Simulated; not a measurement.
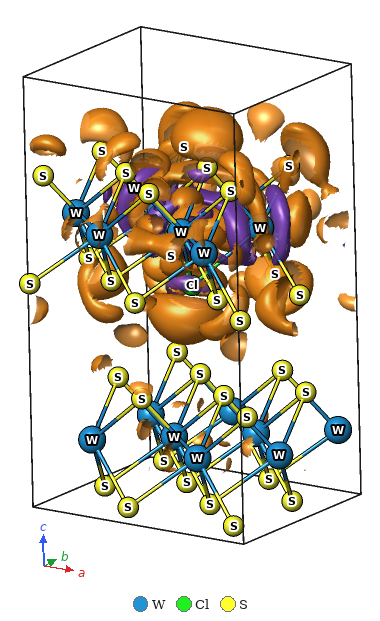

Cl on a sulfur site in WS2 (48-site supercell, charge +1 at the neutral defect's positions). Change of density from the neutral defect, for each electron removed, positive where density is lost: orange surfaces at +0.004 and purple ones at −0.004 1/Å³, in the supercell (defect at the centre) seen slightly off an axis (the regions close to the nuclei are left out). Cores are masked to 1.0 Å (W), 0.7 Å (Cl) and 0.7 Å (S).

Host space group R3m; k mesh 2×1×1, Gaussian smearing of 0.05 eV; spin-polarised; the charge is compensated by a uniform background, with no correction for the cell's size. Periodic copies of the defect are only 6.3 Å apart, so its states may overlap. The defect started at one place with small seeded moments; other sites and spin states weren't tried.

All numbers below come from an electronic-structure code, DFT PBE, scalar-relativistic, plane waves, PAW.

Core electrons are frozen (PAW), so the fields are smoothed inside the atomic spheres.

Does the defect hold the charge?

The map is the change of the whole density, so it holds the host's screening as well as the carrier: about 25 % of it stands above the even share that like atoms far from the site hold, and about 15 % lies on the four atoms within 2.6 Å of the site, out of 48. The largest shares are on the Cl atom at the site (under 10 %).
- Shares are sums over atomic cells sized by the Bader volumes.
- Neither charge state keeps a moment in this calculation; in the one with an odd electron count both spins share partly filled bands, which isn't shown to be the ground state.
- The neutral cell has no gap at its Fermi level: its highest electrons sit in a partly filled band, so moments needn't be whole; PBE's narrow gaps, its spreading of carriers and the small cell can add to this.

Run times: 4 timed runs behind this (inputs of 48 atoms) needed 4.5 s to 2.6 min of wall time each, on 4 threads of Intel Xeon Platinum 8488C (Sapphire Rapids). Launch command: `dft run input.yaml --threads 4 --pin off --max-ram 10240MiB --backend cpu --events-out ev --progress --plain --runs-dir out`. The machines were shared, so the times are rough. The program was a development build.
